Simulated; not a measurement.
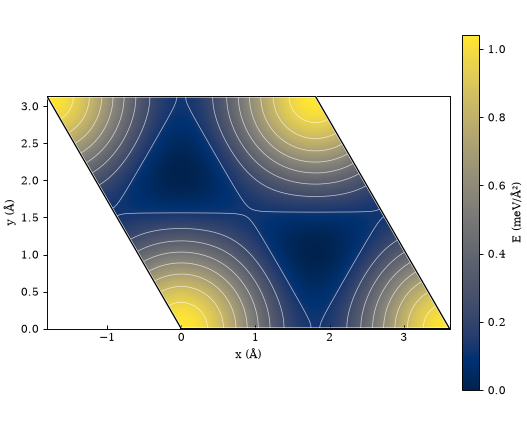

A bilayer of two HfS₂ sheets (1T type), the upper one turned by 180 degrees about the normal (6 atoms in the cell). The upper layer of a bilayer is slid over the lower one; relaxed at each slide: nothing; the origin of the map has S4 above S3; the distance between the facing planes is held at 3.69 Å. Places are given modulo a cell vector. The map is drawn in real space over the plane of the slide. The grid has 6 × 6 points; 7 points were computed and 29 follow by symmetry. Energies are in meV/Å², from the lowest grid point. At a held distance the lowest stacking need not be the one that binds best once the distance relaxes. The calculation used DFT PBE+D3(BJ), scalar-relativistic, plane waves, PAW. Settings: cutoff 420 eV, k-mesh 9×9×1, gaussian smearing 0.05 eV, no spin polarisation.

The picture shows a smooth colour map with a few white contour lines, the outline of one cell of the plane. Between grid points the surface is interpolated.

The lowest grid point is at (2/6, 4/6) of the cell vectors; the map holds 2 wells of about this depth. The highest grid point, (0/6, 0/6) of the cell vectors, lies 1.04 meV/Å² above the lowest. On the interpolated surface the easiest way out of the lowest well to a well of about the same depth near (4/6, 2/6) of the cell vectors passes a barrier of about 0.12 meV/Å². Facing atoms of the upper layer at the lowest point: S above S of a deeper plane, the Hf behind them above S; at the highest: S above S, the Hf behind them above Hf.

The scan is repeated with another setting: the distance between the facing planes is held at 3.84 Å; all else is set up alike.

### How does the landscape change?

The lowest place stays at (2/6, 4/6) of the cell vectors. The span from the lowest to the highest grid point shrinks from 1.04 to 0.57 meV/Å². The easiest pass out of the lowest well goes from about 0.12 to about 0.066 meV/Å² on the interpolated surfaces. Further apart, the short-range repulsion between facing atoms, which depends on the stacking, fades. In the new map: facing atoms of the upper layer at the lowest point: S above S of a deeper plane, the Hf behind them above S; at the highest: S above S, the Hf behind them above Hf.

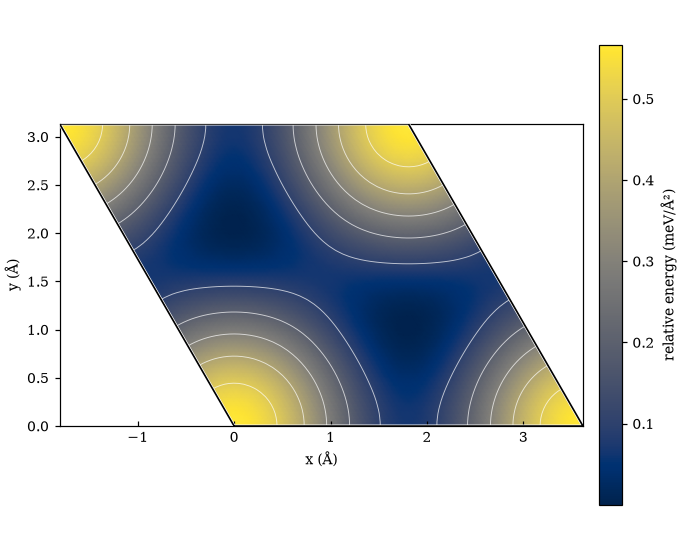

The map after the change, on a colour scale of its own. In the figure: a smooth colour map with a few white contour lines, the outline of one cell of the plane. Between grid points the surface is interpolated.

PAW datasets: the set soft_1.

Of two timed runs behind this (inputs of 6 atoms), the shorter needed 3.3 min of wall time and the longer 5 min, on one thread of Arm Neoverse V1 or Intel Xeon Platinum 8488C (Sapphire Rapids). Launch command: `dft run input.yaml --threads 1 --pin off --max-ram 3072MiB --backend cpu --events-out ev --progress --plain --runs-dir out`. The hosts were shared with other jobs. The program was a development build.
